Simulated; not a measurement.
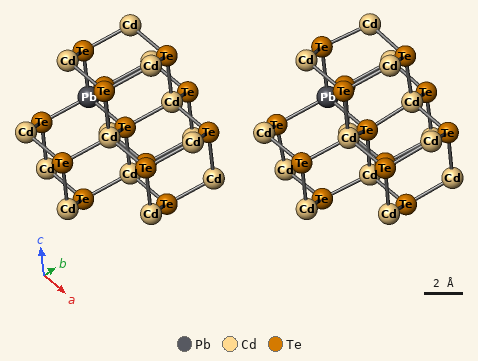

Two geometries of a defect cell of composition Cd15Te16Pb, drawn at one scale. One is the start of a relaxation, the other its converged end. A ball-and-stick model of the atoms within 5.8 Å of the atom that moves most (axes of the cell of the calculation (origin shifted)), seen slightly off an axis.

All numbers below come from DFT PBE, scalar-relativistic, plane waves, PAW. Settings: plane-wave cutoff 420 eV; k-point mesh 2 × 2 × 2; occupations gaussian; smearing width 0.02 eV; mesh shifted by (0.5, 0.5, 0.5); no spin polarisation; atoms relaxed in a fixed cell; force threshold 0.03 eV/Å; at most 40 steps.

> Which geometry has the lower energy?

The right one is the relaxed one. The largest moves, 0.24 Å, are those of Te atoms. By element the largest moves are Te 0.24 Å, Cd 0.06 Å. Pb stays in place. The cell stays as it was. Near-neighbour distances that change, for instance: Pb–Te 2.867 → 3.110 Å, Cd–Te 2.867 → 2.849 Å. Among the angles between lasting bonds that change: Te–Cd–Te 109.5° → 104.8°, Pb–Te–Cd 109.5° → 105.5°, Cd–Te–Cd 109.5° → 113.1°. Over 3 geometry steps the energy falls by 0.713 eV per cell of the calculation. Largest force component: 0.9 eV/Å at the start, 0.0071 eV/Å at the end. Cost: 87 s on 8 threads of Arm Neoverse V1 (shared host), peak memory 3.6 GiB.
